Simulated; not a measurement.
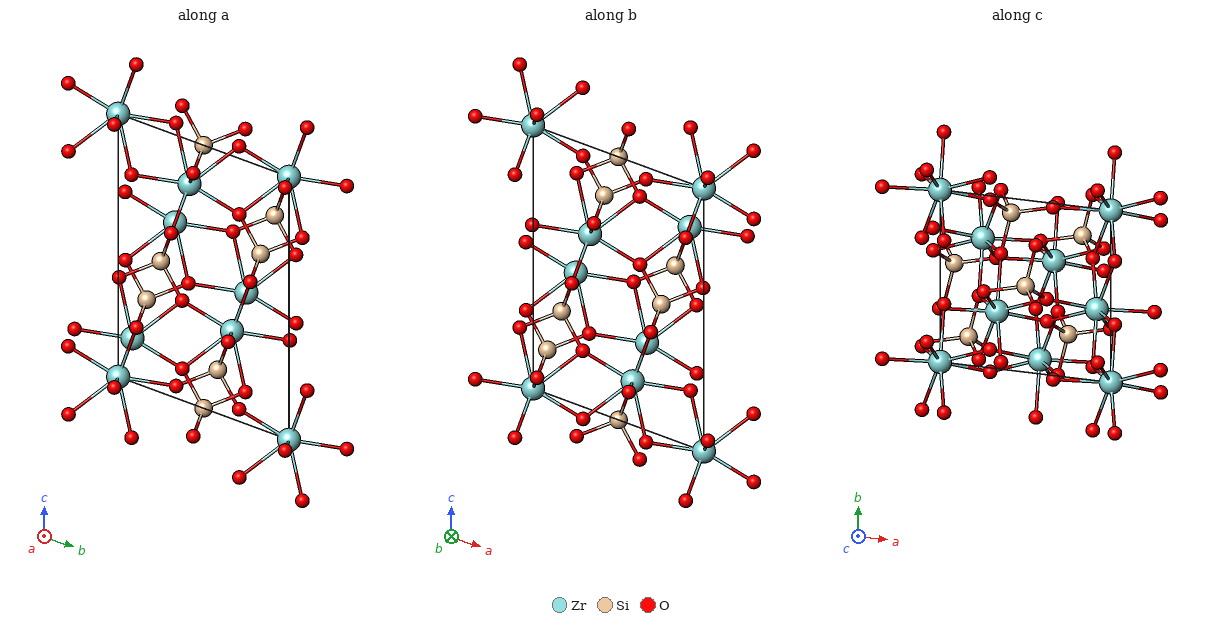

Shown here is a ball-and-stick view of the crystal, taken along the a axis, along the b axis and along the c axis. The frame is the unit cell; atoms at its boundary are shown with their periodic copies. Some neighbours outside the box are added.

The composition is ZrSiO₄.

> What are the neighbours of Zr?

Eight O. Not all metal-metal contacts are counted.

> What lies around Si?

Four O in a distorted tetrahedral arrangement.

> Describe the connectivity.

The bonds build a three-dimensional framework.

It derives from a structure listed in the Materials Project. The atoms were relaxed in a fixed cell with the program, DFT PBEsol, scalar-relativistic, plane waves, PAW.

Timing: the PBEsol relaxation behind this (36 atoms in its input) needed 21 s (wall time) on 8 threads of Arm Neoverse V1, with a peak memory of 2.4 GiB. The host was shared with other jobs. The program was a development build.
